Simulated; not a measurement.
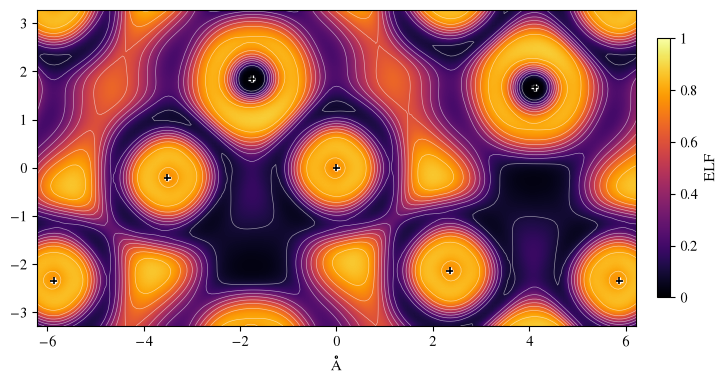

The ELF on a plane through atoms (crosses mark nuclei in the plane).

Theory: DFT r2SCAN, scalar-relativistic, plane waves, PAW.

Candidates:
A. YF3, a = 6.35 Å, b = 6.85 Å, c = 4.40 Å, α = 90.00°, β = 90.00°, γ = 90.00°. Space group Pnma.
B. Hf2S, a = 3.38 Å, b = 11.74 Å, c = 3.38 Å, α = 90.00°, β = 120.00°, γ = 90.00°. Space group P2₁; a cell that goes back to a database of computed crystals (as listed there, or changed since), not necessarily the ambient phase; not relaxed (largest force 0.8 eV/Å).

**Which system is this?**

Candidate B: Hf2S on the (101) plane of the conventional cell, which holds Hf and S. Hf–S (2.55 Å): the ELF peaks at about 0.85 in the valence shell of S, 0.8 Å from its nucleus, and is about 0.30 at the midpoint.

Cost: of two timed runs behind this (r2SCAN single point; inputs of 6 to 16 atoms), the shorter needed 16 s of wall time and the longer 6.5 min, on 2 to 4 threads of virtual AMD Turin (Zen 5). The hosts were shared, and the program was a development build.
